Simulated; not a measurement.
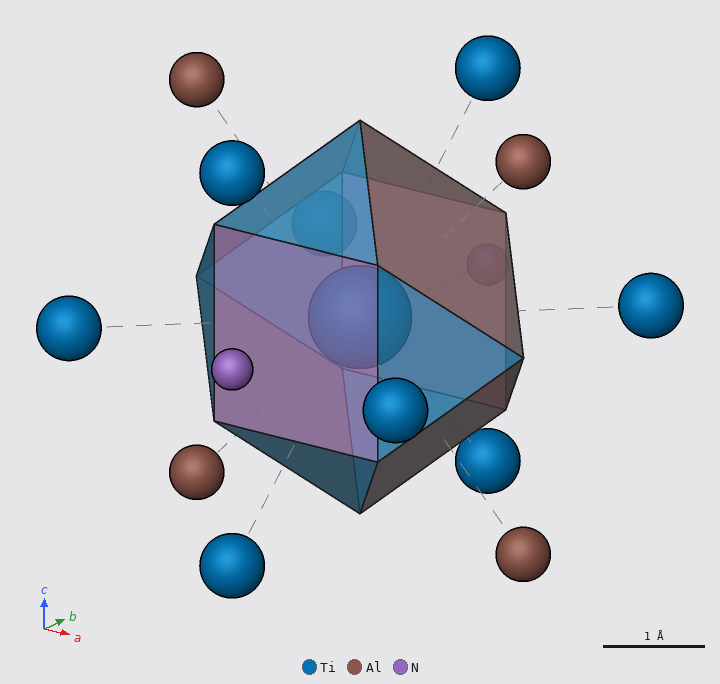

Voronoi–Dirichlet polyhedron, computed geometrically; every face belongs to one neighbour and no atomic radii are used. Central atom: Ti (3c) in Ti3AlN; faces take the colour of the neighbour behind them. The structure is the input geometry of an electronic-structure calculation and need not be at equilibrium.

Ti3AlN, space group Pm-3m (No. 221), a = 4.127 Å, b = 4.127 Å, c = 4.127 Å, α = 90.00°, β = 90.00°, γ = 90.00°

| site | Wyckoff | x | y | z |
| --- | --- | --- | --- | --- |
| Ti | 3c | 0.5000 | 0.0000 | 0.5000 |
| Al | 1a | 0.0000 | 0.0000 | 0.0000 |
| N | 1b | 0.5000 | 0.5000 | 0.5000 |

Question: Give the Voronoi index ⟨n3,n4,n5,n6,…⟩ (numbers of faces with 3, 4, 5, 6 … edges).

Answer: 14 faces, index ⟨8,6,0,0⟩: topologically a cuboctahedron.

Question: What is the volume of this Voronoi cell?

Answer: 14.6 Å³, against a mean of 14.1 Å³ per atom in this structure.

A run of the PBE single point behind this (5 atoms in its input) needed 1.7 min (wall time) on one thread of Intel Xeon Platinum 8259CL (Skylake/Cascade Lake). The host was shared with other jobs. The program was a development build.
